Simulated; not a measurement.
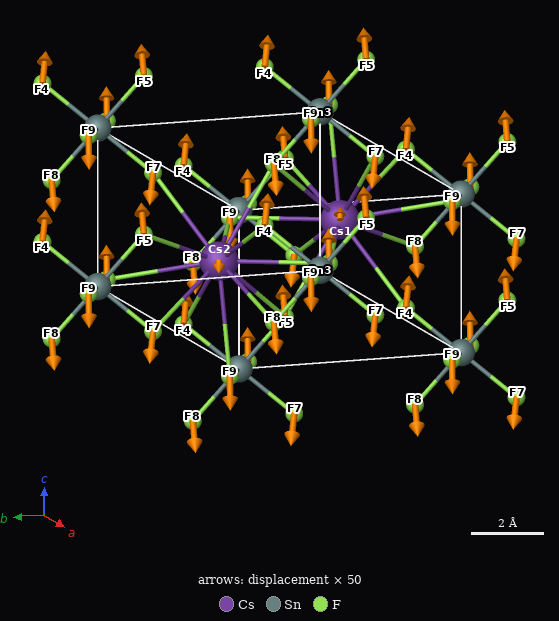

A relaxation of a crystal of Cs$_{2}$SnF$_{6}$ (built on the database structure type). The starting structure is drawn; orange arrows show the displacements (the part carried along by the change of the cell is left out), magnified 50 times.

A ball-and-stick model of the cell of the calculation, seen from a free direction.

Method: DFT, r2SCAN+rVV10, plane waves, PAW. Set-up: plane-wave cutoff 500 eV; k-point mesh 6 × 6 × 6; occupations fermi dirac; smearing width 0.03 eV; no spin polarisation; cell and atoms relaxed; force threshold 0.01 eV/Å; at most 120 steps.

> Atoms of which element are displaced furthest, and by how much?

Fluorine: up to 0.021 Å, against 0.008 Å for caesium.

> Describe the change and its energy.

After 4 accepted moves (5 points after the start) the energy has fallen by 21.3 meV per cell of the calculation. Largest force component: 0.15 eV/Å at the start, 0.00074 eV/Å at the end. The pressure goes from −1.38 to 0.02 GPa. At 1 point the geometry stayed and the basis and grid were re-selected for the new cell (energy shift of 3.0 meV per cell of the calculation at most each time). The largest moves relative to the cell, 0.021 Å, are those of F atoms. Largest moves by element: F 0.021 Å, Cs 0.008 Å. Sn stays in place. The drawn cell changes as follows: a = b 6.293 → 6.266 Å (−0.4 %), c 5.024 → 4.901 Å (−2.4 %); the volume changes by −3.3 %. Near-neighbour distances that change, for instance: Cs–F 3.123 → 3.063 Å, Cs–F 3.269 → 3.226 Å, Cs–F 3.177 → 3.159 Å, F–Sn 1.988 → 1.977 Å. The space group stays P-3m1 (No. 164). The run took 63 s on 4 threads of Arm Neoverse V1, on a shared host, peak memory 1.3 GiB.
